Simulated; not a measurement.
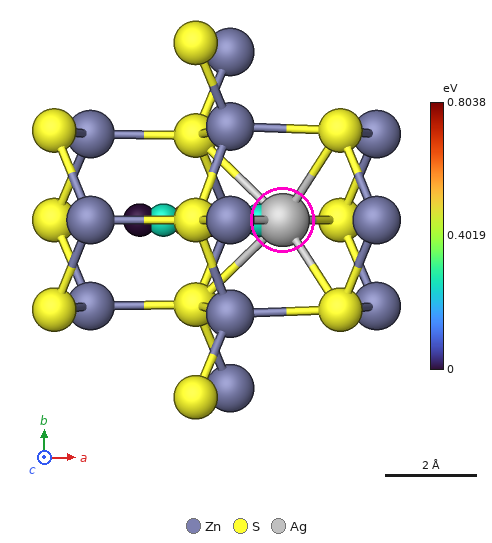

A search for the minimum-energy path of a defect cell of composition Zn6AgS6 (cell charge +1) (13 atoms in the cell) by the nudged elastic band. Images are numbered from 0 (start) to 6 (end). The start is drawn whole; smaller spheres mark the moving atoms (Ag) in the later images, joined by lines and coloured by the energy of the image relative to the start. Style: ball-and-stick. Shown: the atoms within 5.2 Å of the middle of the path, along the c axis. The moving atom is ringed, with any periodic copies. Bonds to atoms that aren't drawn are left out.

Computed with DFT PBE, scalar-relativistic, plane waves, PAW. Run with plane-wave cutoff 420 eV; k-point mesh 2 × 2 × 2; Gaussian smearing 0.02 eV; 5 movable images; climbing image.

Describe the path and its energy.

Answer. The Ag atom travels furthest, 3.15 Å from end to end, along −a, on a straight line. At the highest image its nearest neighbour (S) is 2.37 Å away, against 2.61 Å at the start, and the surrounding atoms stand up to 0.20 Å off the mean of their end positions. The two ends have the same energy, and the highest point, image 3, lies 0.80 eV above the start. The band converged in 5 iterations. The largest component of the band force went from 3 to 0.039 eV/Å. The climbing image converged on the top of the path. Its curvatures weren't checked.

Limits of the set-up: the periodic images lie only 6.3 Å apart, so the values are limited by the cell's size; the cell is charged, on a uniform background, and energies carry no finite-size correction.

The PBE path search behind this (13 atoms in its input) took 51 s of wall time on 4 threads of Intel Xeon 6975P-C (Granite Rapids), with a peak memory of 1.4 GiB. Command: `dft run input.yaml --threads 4 --pin off --max-ram 10240MiB --backend cpu --events-out ev --progress --plain --runs-dir out`. The host was shared, and the program was a development build.
